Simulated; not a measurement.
System: KF, space group Fm-3m (No. 225).

The given structure:
```yaml
crystal:
  lattice:
    - [0.00000, 2.67185, 2.67185]
    - [2.67185, 0.00000, 2.67185]
    - [2.67185, 2.67185, 0.00000]
  atoms:
    - { symbol: K, position: [0.00000, 0.00000, 0.00000] }
    - { symbol: F, position: [0.50000, 0.50000, 0.50000] }
```

Method: plane-wave DFT, no spin polarisation; energies at scaled volumes of the given cell, shape and fractions fixed, counted from the fit's minimum, third-order Birch-Murnaghan fit. Level: PBE0.

| setting | value |
| --- | --- |
| k mesh | 6×6×6 |
| occupations | Fermi–Dirac |
| smearing width | 0.05 eV |
| potentials | built-in PAW |
| wave cutoff | 420 eV |
| density cutoff | 1680 eV |

What does the calculation give for the energy and pressure against volume? The volume takes the values 17.93, 18.31, 18.69, 19.07, 19.46, 19.84, 20.22 Å³/atom.

A third-order Birch–Murnaghan fit gives V0 = 19.32 Å³/atom, B0 = 31.5 GPa and B′ = 5.2. The energy is 11.46 meV/atom at volume 17.93 Å³/atom and 3.75 meV/atom at 20.22 Å³/atom; the lowest computed point is at volume 19.46 Å³/atom (0.10 meV/atom). The pressure falls from 2.83 GPa at volume 17.93 Å³/atom to −1.28 GPa at 20.22 Å³/atom, and changes sign near 19.33 Å³/atom.

| volume (Å³/atom) | energy (meV/atom) | pressure (GPa) |
| --- | --- | --- |
| 17.93 | 11.46 | 2.83 |
| 18.31 | 5.77 | 1.93 |
| 18.69 | 2.15 | 1.13 |
| 19.07 | 0.30 | 0.42 |
| 19.46 | 0.10 | −0.21 |
| 19.84 | 1.29 | −0.78 |
| 20.22 | 3.75 | −1.28 |

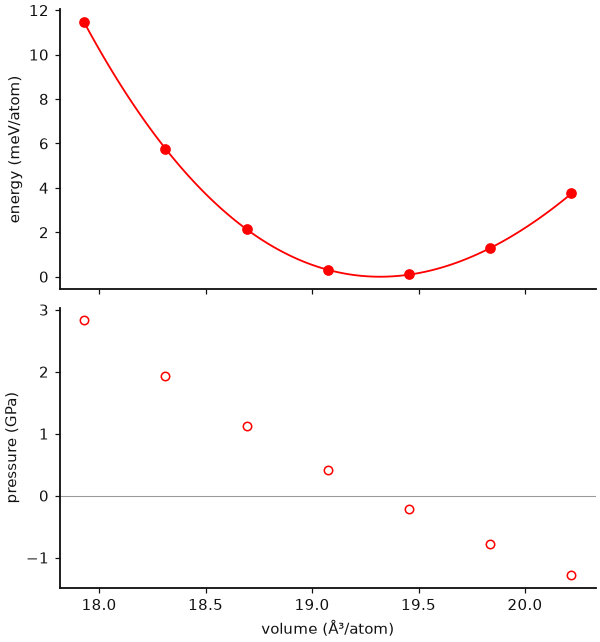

The PBE0 equation of state behind this (2 atoms in its input) took 58 s on 2 threads of AMD EPYC 7R13 (Zen 3). The host was shared with other jobs. The program was a development build.
